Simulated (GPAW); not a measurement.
# Li2S (Fm-3m) in GPAW: notebook

One crystal, Li2S, is run at these levels: PBEsol+D3(BJ)+ATM, PBEsol+D4; tasks: relaxation of cell and atoms.

All numbers are computed with GPAW 26.7.0; they aren't measurements. Logs are shortened: lines on timing, memory, paths and dates and some standing lists are left out, and cuts for length are marked. The log counts tension as positive stress, the text compression.

## (1) The crystal as given

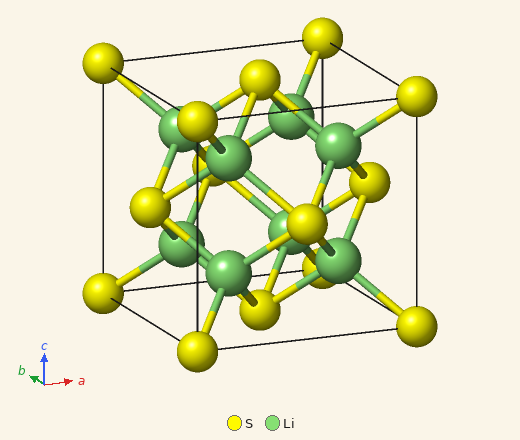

The structure, seen slightly off an axis (sulfur yellow, lithium green).

## (2) Relaxation of cell and atoms, PBEsol+D3(BJ)+ATM

run.py

```python
from ase import Atoms
from ase.calculators.mixing import SumCalculator
from ase.filters import FrechetCellFilter
from ase.io import write
from ase.optimize import BFGS
from dftd3.ase import DFTD3
from gpaw import GPAW, PW, setup_paths

setup_paths.insert(0, '.')

atoms = Atoms(['S', 'Li', 'Li'],
              cell=[[0.0, 2.8445, 2.8445],
                    [2.8445, 0.0, 2.8445],
                    [2.8445, 2.8445, 0.0]],
              scaled_positions=[[0.0, 0.0, 0.0],
                                [0.75, 0.75, 0.75],
                                [0.25, 0.25, 0.25]],
              pbc=True)

calc = GPAW(mode=PW(800),
            xc='PBEsol',
            kpts={'size': (8, 8, 8), 'gamma': True},
            occupations={'name': 'fermi-dirac', 'width': 0.05},
            nbands=12,
            convergence={'density': 1e-05, 'forces': 0.0001},
            maxiter=150,
            txt='gpaw.txt')
atoms.calc = SumCalculator([calc, DFTD3(damping='d3bj', params_tweaks=dict(method='pbesol', atm=True))])
opt = BFGS(FrechetCellFilter(atoms), trajectory='relax.traj', logfile='-')
done = opt.run(fmax=0.02, steps=60)
calc.write('gs.gpw')
write('result.traj', atoms)
print('Converged:', done)
print('Cell:', atoms.cell.cellpar().round(4))
print('Volume:', round(atoms.get_volume(), 4))
print(atoms.get_scaled_positions().round(5))
```

Potentials or basis: PAW data sets generated in the run's folder for this functional, pw.

Launch:

```bash
gpaw-setup -f PBEsol Li S
OMP_NUM_THREADS=1 python run.py
```

gpaw.txt:

```text
__  _  _
 | _ |_)|_||  |
 |__||  | ||/\| - 26.7.0

Input parameters:
  mode=PW(ecut=800.0),
  convergence={'density': 1e-05, 'forces': 0.0001},
  kpts=MonkhorstPack(size=(8, 8, 8), gamma=True),
  maxiter=150,
  nbands=12,
  occupations=Occupations(name='fermi-dirac', width=0.05),
  xc=XC(name='PBEsol')

Diagonalizing LCAO Hamiltonian
Converting LCAO to pw mode

                    Li

           Li

       S

Atoms  # Å, Bohr magnetons
|   | symbol |        x |        y |        z |    initial magnetic moments |
|---|--------|----------|----------|----------|-----------------------------|
| 0 |      S | 0.000000 | 0.000000 | 0.000000 | ( 0.0000,  0.0000,  0.0000) |
| 1 |     Li | 4.266750 | 4.266750 | 4.266750 | ( 0.0000,  0.0000,  0.0000) |
| 2 |     Li | 1.422250 | 1.422250 | 1.422250 | ( 0.0000,  0.0000,  0.0000) |

Unit cell  # Å
| periodic |        x |        y |        z |  lengths |    angles |
|----------|----------|----------|----------|----------|-----------|
|      yes | 0.000000 | 2.844500 | 2.844500 | 4.022730 | 60.000000 |
|      yes | 2.844500 | 0.000000 | 2.844500 | 4.022730 | 60.000000 |
|      yes | 2.844500 | 2.844500 | 0.000000 | 4.022730 | 60.000000 |

Number of symmetries: 48
Symmetry operations  # r_c * U_cc + t_c -> r_c
|    | kind |            matrix            |
|----|------|------------------------------|
|  0 |  σ   |  1, 0, 0,  1, 0,-1,  1,-1, 0 |
|  1 |  C2  |  1, 0, 0,  1,-1, 0,  1, 0,-1 |
|  2 |  E   |  1, 0, 0,  0, 1, 0,  0, 0, 1 |
|  3 |  σ   |  1, 0, 0,  0, 0, 1,  0, 1, 0 |
|  4 |  C4  |  1, 0,-1,  1, 0, 0,  1,-1, 0 |
|  5 |  S6  |  1, 0,-1,  1,-1, 0,  1, 0, 0 |
|  6 |  σ   |  1, 0,-1,  0, 1,-1,  0, 0,-1 |
|  7 |  C3  |  1, 0,-1,  0, 0,-1,  0, 1,-1 |
|  8 |  S6  |  1,-1, 0,  1, 0, 0,  1, 0,-1 |
|  9 |  C4  |  1,-1, 0,  1, 0,-1,  1, 0, 0 |
| 10 |  C3  |  1,-1, 0,  0,-1, 1,  0,-1, 0 |
| 11 |  σ   |  1,-1, 0,  0,-1, 0,  0,-1, 1 |
| 12 |  σ   |  0, 1, 0,  1, 0, 0,  0, 0, 1 |
| 13 |  C4  |  0, 1, 0,  0, 1,-1, -1, 1, 0 |
[... 167 lines left out ...]
SCF iterations
|iter     | |      energy | eigst |  dens |force |
|---------|-|-------------|-------|-------|------|
|iter:   1| |  -12.406187 | -0.36 |       |      |
|iter:   2| |  -12.386311 | -2.18 | -0.98 |      |
|iter:   3| |  -12.346310 | -2.16 | -1.01 |      |
|iter:   4| |  -12.350681 | -3.41 | -1.59 |      |
|iter:   5| |  -12.350967 | -4.08 | -2.12 |      |
|iter:   6| |  -12.351004c| -5.29 | -2.95 |      |
|iter:   7| |  -12.351006c| -6.87 | -3.56 |      |
|iter:   8| |  -12.351006c| -7.75c| -4.81 |      |
|iter:   9| |  -12.351006c| -8.08c| -5.12c|      |
|iter:  10| |  -12.351006c| -8.96c| -6.35c|-16.64c|

Converged in 10 steps
Energy contributions relative to reference atoms: (reference = -11242.271076)

Energy contributions:
  Kinetic:          13.311347
  Coulomb:         -13.244455
  Zero:              0.106925
  External:          0.000000
  Xc:              -12.524824
  Entropy:          -0.000000
  Spinorbit:         0.000000
  ----------------------------
  Free energy:     -12.351006
  Extrapolated:    -12.351006
[... 20 lines left out ...]
Gap: 3.213 eV
Transition (v -> c):
  (s=0, k=0, n=3, [0.00, 0.00, 0.00]) -> (s=0, k=24, n=4, [0.50, 0.50, 0.00])
Direct/indirect transitions are different
Direct gap: 4.112 eV
Transition at: (s=0, k=0, n=3, [0.00, 0.00, 0.00])

Stress tensor  # eV/Ang^3
|        x |         y |         z |
|----------|-----------|-----------|
| 0.003517 |  0.000000 |  0.000000 |
| 0.000000 |  0.003517 | -0.000000 |
| 0.000000 | -0.000000 |  0.003517 |

Forces  # eV/Ang
|       x |        y |       z |
|---------|----------|---------|
| 0.00000 | -0.00000 | 0.00000 |  # S    0
| 0.00000 |  0.00000 | 0.00000 |  # Li   1
| 0.00000 | -0.00000 | 0.00000 |  # Li   2

Interpolating wave functions to new cell

                    Li

           Li

       S

Atoms  # Å, Bohr magnetons
|   | symbol |         x |        y |        z |    initial magnetic moments |
|---|--------|-----------|----------|----------|-----------------------------|
| 0 |      S | -0.000000 | 0.000000 | 0.000000 | ( 0.0000,  0.0000,  0.0000) |
| 1 |     Li |  4.261702 | 4.261702 | 4.261702 | ( 0.0000,  0.0000,  0.0000) |
| 2 |     Li |  1.420567 | 1.420567 | 1.420567 | ( 0.0000,  0.0000,  0.0000) |

Unit cell  # Å
| periodic |         x |        y |        z |  lengths |    angles |
|----------|-----------|----------|----------|----------|-----------|
|      yes | -0.000000 | 2.841134 | 2.841134 | 4.017971 | 60.000000 |
|      yes |  2.841134 | 0.000000 | 2.841134 | 4.017971 | 60.000000 |
|      yes |  2.841134 | 2.841134 | 0.000000 | 4.017971 | 60.000000 |

Number of symmetries: 48
Symmetry operations  # r_c * U_cc + t_c -> r_c
|    | kind |            matrix            |
|----|------|------------------------------|
|  0 |  σ   |  1, 0, 0,  1, 0,-1,  1,-1, 0 |
|  1 |  C2  |  1, 0, 0,  1,-1, 0,  1, 0,-1 |
|  2 |  E   |  1, 0, 0,  0, 1, 0,  0, 0, 1 |
|  3 |  σ   |  1, 0, 0,  0, 0, 1,  0, 1, 0 |
|  4 |  C4  |  1, 0,-1,  1, 0, 0,  1,-1, 0 |
|  5 |  S6  |  1, 0,-1,  1,-1, 0,  1, 0, 0 |
|  6 |  σ   |  1, 0,-1,  0, 1,-1,  0, 0,-1 |
|  7 |  C3  |  1, 0,-1,  0, 0,-1,  0, 1,-1 |
|  8 |  S6  |  1,-1, 0,  1, 0, 0,  1, 0,-1 |
|  9 |  C4  |  1,-1, 0,  1, 0,-1,  1, 0, 0 |
| 10 |  C3  |  1,-1, 0,  0,-1, 1,  0,-1, 0 |
| 11 |  σ   |  1,-1, 0,  0,-1, 0,  0,-1, 1 |
| 12 |  σ   |  0, 1, 0,  1, 0, 0,  0, 0, 1 |
| 13 |  C4  |  0, 1, 0,  0, 1,-1, -1, 1, 0 |
[... 167 lines left out ...]
SCF iterations
|iter     | |      energy | eigst |  dens |force |
|---------|-|-------------|-------|-------|------|
|iter:   1| |  -12.351940 | -3.44 |       |      |
|iter:   2| |  -12.351847 | -6.00 | -2.42 |      |
|iter:   3| |  -12.351485c| -4.70 | -2.47 |      |
|iter:   4| |  -12.351481c| -6.48 | -3.41 |      |
|iter:   5| |  -12.351480c| -6.58 | -3.69 |      |
|iter:   6| |  -12.351480c| -7.56c| -4.76 |      |
|iter:   7| |  -12.351480c| -8.11c| -5.23c|      |
|iter:   8| |  -12.351480c| -8.98c| -6.40c|-16.58c|

Converged in 8 steps
Energy contributions relative to reference atoms: (reference = -11242.271076)

Energy contributions:
  Kinetic:          13.466496
  Coulomb:         -13.360741
  Zero:              0.106673
  External:          0.000000
  Xc:              -12.563909
  Entropy:          -0.000000
  Spinorbit:         0.000000
  ----------------------------
  Free energy:     -12.351480
  Extrapolated:    -12.351480
[... 20 lines left out ...]
Gap: 3.211 eV
Transition (v -> c):
  (s=0, k=0, n=3, [0.00, 0.00, 0.00]) -> (s=0, k=24, n=4, [0.50, 0.50, 0.00])
Direct/indirect transitions are different
Direct gap: 4.130 eV
Transition at: (s=0, k=0, n=3, [0.00, 0.00, 0.00])

Stress tensor  # eV/Ang^3
|        x |        y |        z |
|----------|----------|----------|
| 0.002627 | 0.000000 | 0.000000 |
| 0.000000 | 0.002627 | 0.000000 |
| 0.000000 | 0.000000 | 0.002627 |

Forces  # eV/Ang
|       x |        y |        z |
|---------|----------|----------|
| 0.00000 | -0.00000 | -0.00000 |  # S    0
| 0.00000 |  0.00000 |  0.00000 |  # Li   1
| 0.00000 | -0.00000 |  0.00000 |  # Li   2

Interpolating wave functions to new cell

                    Li

           Li

       S

Atoms  # Å, Bohr magnetons
|   | symbol |        x |        y |        z |    initial magnetic moments |
|---|--------|----------|----------|----------|-----------------------------|
| 0 |      S | 0.000000 | 0.000000 | 0.000000 | ( 0.0000,  0.0000,  0.0000) |
| 1 |     Li | 4.173093 | 4.173093 | 4.173093 | ( 0.0000,  0.0000,  0.0000) |
| 2 |     Li | 1.391031 | 1.391031 | 1.391031 | ( 0.0000,  0.0000,  0.0000) |

Unit cell  # Å
| periodic |         x |         y |         z |  lengths |    angles |
|----------|-----------|-----------|-----------|----------|-----------|
|      yes | -0.000000 |  2.782062 |  2.782062 | 3.934430 | 60.000000 |
|      yes |  2.782062 | -0.000000 |  2.782062 | 3.934430 | 60.000000 |
|      yes |  2.782062 |  2.782062 | -0.000000 | 3.934430 | 60.000000 |

Number of symmetries: 48
Symmetry operations  # r_c * U_cc + t_c -> r_c
|    | kind |            matrix            |
|----|------|------------------------------|
|  0 |  σ   |  1, 0, 0,  1, 0,-1,  1,-1, 0 |
|  1 |  C2  |  1, 0, 0,  1,-1, 0,  1, 0,-1 |
|  2 |  E   |  1, 0, 0,  0, 1, 0,  0, 0, 1 |
|  3 |  σ   |  1, 0, 0,  0, 0, 1,  0, 1, 0 |
|  4 |  C4  |  1, 0,-1,  1, 0, 0,  1,-1, 0 |
|  5 |  S6  |  1, 0,-1,  1,-1, 0,  1, 0, 0 |
|  6 |  σ   |  1, 0,-1,  0, 1,-1,  0, 0,-1 |
|  7 |  C3  |  1, 0,-1,  0, 0,-1,  0, 1,-1 |
|  8 |  S6  |  1,-1, 0,  1, 0, 0,  1, 0,-1 |
|  9 |  C4  |  1,-1, 0,  1, 0,-1,  1, 0, 0 |
| 10 |  C3  |  1,-1, 0,  0,-1, 1,  0,-1, 0 |
| 11 |  σ   |  1,-1, 0,  0,-1, 0,  0,-1, 1 |
| 12 |  σ   |  0, 1, 0,  1, 0, 0,  0, 0, 1 |
| 13 |  C4  |  0, 1, 0,  0, 1,-1, -1, 1, 0 |
[... 214 lines left out ...]
Gap: 3.158 eV
Transition (v -> c):
  (s=0, k=0, n=3, [0.00, 0.00, 0.00]) -> (s=0, k=24, n=4, [0.50, 0.50, 0.00])
Direct/indirect transitions are different
Direct gap: 4.458 eV
Transition at: (s=0, k=0, n=3, [0.00, 0.00, 0.00])

Stress tensor  # eV/Ang^3
|         x |         y |         z |
|-----------|-----------|-----------|
| -0.015378 |  0.000000 |  0.000000 |
|  0.000000 | -0.015378 |  0.000000 |
|  0.000000 |  0.000000 | -0.015378 |

Forces  # eV/Ang
|        x |        y |        z |
|----------|----------|----------|
|  0.00000 |  0.00000 |  0.00000 |  # S    0
| -0.00000 | -0.00000 | -0.00000 |  # Li   1
|  0.00000 |  0.00000 | -0.00000 |  # Li   2

# Writing to gs.gpw (mode='')
```

Run time: 43 s. Hardware: 1 thread of Arm Neoverse V2, shared host; peak memory 0.23 GiB.

Results:

| Property | Result |
| --- | --- |
| Free energy | -13.0013 eV |
| Relaxed volume | 14.36 Å³/atom |
| Relaxed cell | a = 3.934 Å, b = 3.934 Å, c = 3.934 Å, α = 60.00°, β = 60.00°, γ = 60.00° |
| Space group after relaxing | Fm-3m (No. 225) |
| Energy gained by relaxing | 7.8 meV/atom |
| Ionic steps | 3 |
| Pressure after relaxing | 0.2 GPa |
| Band gap on the k mesh | 3.16 eV, indirect (least direct gap 4.46 eV) |
| Dispersion energy per atom | -0.222 eV |

Step by step:
```
step  energy change (eV)  largest force (eV/Å)  pressure (GPa)  volume (Å³)
   1              0.0000                0.0000           -2.60        46.03
   2             -0.0026                0.0000           -2.47        45.87
   3             -0.0233                0.0000            0.18        43.07
```

Final structure:
```
S Li
1.0
     0.00000    2.78206    2.78206
     2.78206    0.00000    2.78206
     2.78206    2.78206    0.00000
S Li
1 2
Direct
  0.00000 0.00000 0.00000
  0.75000 0.75000 0.75000
  0.25000 0.25000 0.25000
```

Levels at points of the mesh, in eV from the valence-band top:
```
           k point  band 1  band 2  band 3  band 4  band 5  band 6  band 7  band 8
(0.00, 0.00, 0.00)  -11.23    0.00    0.00    0.00    4.46    6.15    6.15    6.15
(0.50, 0.50, 0.00)  -10.59   -2.35   -1.59   -1.59    3.16    7.18   11.50   11.50
(0.50, 0.50, 0.50)  -10.73   -3.17   -0.57   -0.57    6.32    6.49    6.49    8.58
```

Caveat: later steps reuse the first step's grids. As with any semilocal functional, this PBEsol gap is likely too small.

## (3) Relaxation of cell and atoms, PBEsol+D4

Edit run.py of step 2 so:

```diff
@@ -5,3 +5,3 @@
 from ase.optimize import BFGS
-from dftd3.ase import DFTD3
+from dftd4.ase import DFTD4
 from gpaw import GPAW, PW, setup_paths
@@ -27,3 +27,3 @@
             txt='gpaw.txt')
-atoms.calc = SumCalculator([calc, DFTD3(damping='d3bj', params_tweaks=dict(method='pbesol', atm=True))])
+atoms.calc = SumCalculator([calc, DFTD4(method='pbesol')])
 opt = BFGS(FrechetCellFilter(atoms), trajectory='relax.traj', logfile='-')
```

Potentials or basis: PAW data sets generated in the run's folder for this functional, pw.

Launch:

```bash
gpaw-setup -f PBEsol Li S
OMP_NUM_THREADS=1 python run.py
```

It took 79 s on 1 thread of Arm Neoverse V2, shared host; peak memory 0.26 GiB.

The run converged. Its results:

```
Free energy                : -12.5526 eV
Relaxed volume             : 14.88 Å³/atom
Relaxed cell               : a = 3.982 Å, b = 3.982 Å, c = 3.982 Å, α = 60.00°, β = 60.00°, γ = 60.00°
Space group after relaxing : Fm-3m (No. 225)
Energy gained by relaxing  : 1.7 meV/atom
Ionic steps                : 3
Pressure after relaxing    : 0.0 GPa
Band gap on the k mesh     : 3.19 eV, indirect (least direct gap 4.27 eV)
Dispersion energy per atom : -0.067 eV
```

Step by step:
| step | energy change (eV) | largest force (eV/Å) | pressure (GPa) | volume (Å³) |
| --- | --- | --- | --- | --- |
| 1 | 0.0000 | 0.0000 | -1.23 | 46.03 |
| 2 | -0.0006 | 0.0000 | -1.17 | 45.95 |
| 3 | -0.0052 | 0.0000 | 0.04 | 44.63 |

Final structure:
```
S Li
1.0
     0.00000    2.81538    2.81538
     2.81538    0.00000    2.81538
     2.81538    2.81538    0.00000
S Li
1 2
Direct
  0.00000 0.00000 0.00000
  0.75000 0.75000 0.75000
  0.25000 0.25000 0.25000
```

Levels at points of the mesh, in eV from the valence-band top:
```
           k point  band 1  band 2  band 3  band 4  band 5  band 6  band 7  band 8
(0.00, 0.00, 0.00)  -11.13    0.00    0.00    0.00    4.27    6.15    6.15    6.15
(0.50, 0.00, 0.00)  -10.66   -3.05   -0.54   -0.54    6.15    6.48    6.48    8.41
(0.50, 0.50, 0.00)  -10.52   -2.27   -1.51   -1.51    3.19    7.08   11.23   11.23
(0.50, 0.50, 0.50)  -10.66   -3.05   -0.54   -0.54    6.15    6.48    6.48    8.41
```

Caveat: later steps reuse the first step's grids. Zero-point motion and thermal expansion aren't in these numbers.
